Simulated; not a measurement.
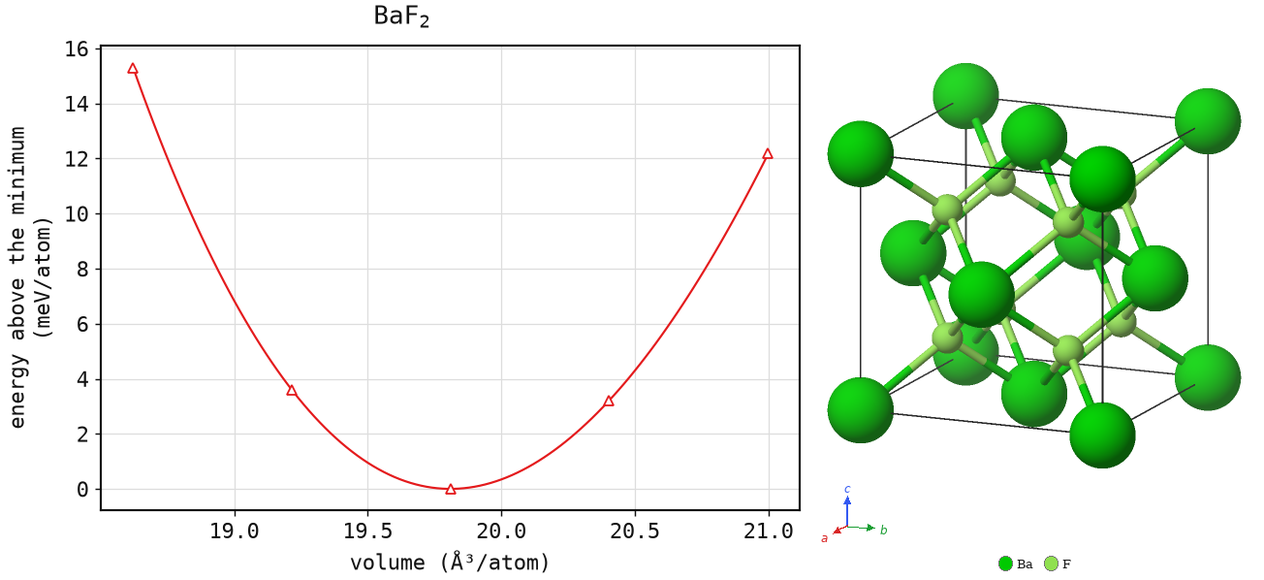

Plotted: energy above the minimum against volume for BaF₂, space group Fm-3m (No. 225). The conventional cell is drawn beside the plot.

The given structure:
```
CELL_PARAMETERS angstrom
0.00000 3.09736 3.09736
3.09736 0.00000 3.09736
3.09736 3.09736 0.00000
ATOMIC_POSITIONS crystal
Ba 0.00000 0.00000 0.00000
F 0.25000 0.25000 0.25000
F 0.75000 0.75000 0.75000
```

Method: third-order Birch-Murnaghan fit to density functional energies at scaled volumes of the given relaxed cell, shape and atoms relaxed at each volume (as far as symmetry leaves them free); energies count from the fitted minimum; plane waves with PAW datasets, Γ-centred k mesh. Level: r2SCAN, no spin polarisation.

- wave cutoff: 500 eV
- k mesh: 6×6×6
- occupations: Gaussian
- smearing width: 0.02 eV

From this curve and the settings, what does the calculation give for the pressure and gap on the k mesh at the same points?

The pressure falls from 4.38 GPa at volume 18.621 Å³/atom to −3.10 GPa at 20.999 Å³/atom, and changes sign near 19.81 Å³/atom. The gap on the k mesh stays open and runs from 7.711 eV at volume 18.621 Å³/atom to 7.178 eV at 20.999 Å³/atom.

```tsv
volume (Å³/atom)	pressure (GPa)	gap on the k mesh (eV)
18.621	4.38	7.711
19.216	2.00	7.573
19.810	0.00	7.437
20.404	-1.68	7.305
20.999	-3.10	7.178
```

Wall time of the runs with 3 atoms in the input, where recorded: r2SCAN single point (4 runs), 6.9 to 9.8 s each; r2SCAN cell relaxation, 30 s. They ran on one thread of Intel Xeon at 2.5 GHz (Skylake/Cascade Lake). The times give a sense of scale, and aren't a controlled comparison. The hosts were shared with other jobs. The program was a development build.
